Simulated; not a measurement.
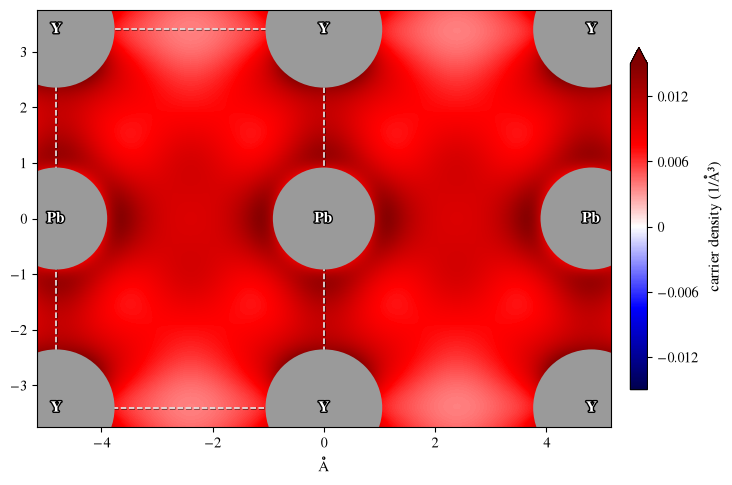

Figure. YPb3. Where the hole sits when 0.5 electron is taken from the 4-atom cell of the calculation (uniform compensating background, atoms fixed); the change of density for each carrier, counted positive where the carrier is: a map on the (101) plane of the conventional cell, with grey discs over the atomic cores. Cores are masked to 1.0 Å (Y) and 0.9 Å (Pb).

Space group Pm-3m; the calculation finds a residual pressure of about 3 GPa at this fixed cell.

Method: DFT PBE, scalar-relativistic, plane waves, PAW.

In a PAW calculation such maps are meaningful between the atoms, not at the nuclei.

Q: Where does the doped charge go?

A: The hole is spread through the whole cell, and no element is preferred much beyond its share of the volume; the electrons' screening of the uniform background evens it out.
Over the whole cell, outside the cores, it is densest 1.1 Å from a lead nucleus.
The counter-flow of charge adds up to under 0.1 e for each carrier.
These are shares of the net change, screening included; the states that take the carrier can be more concentrated.
This is very heavy doping, far beyond the dilute limit.

Run times: 14 s (hole) and 14 s (base cell), on 1 thread of AMD EPYC 9R45 96-Core Processor (Zen 5) (shared host).
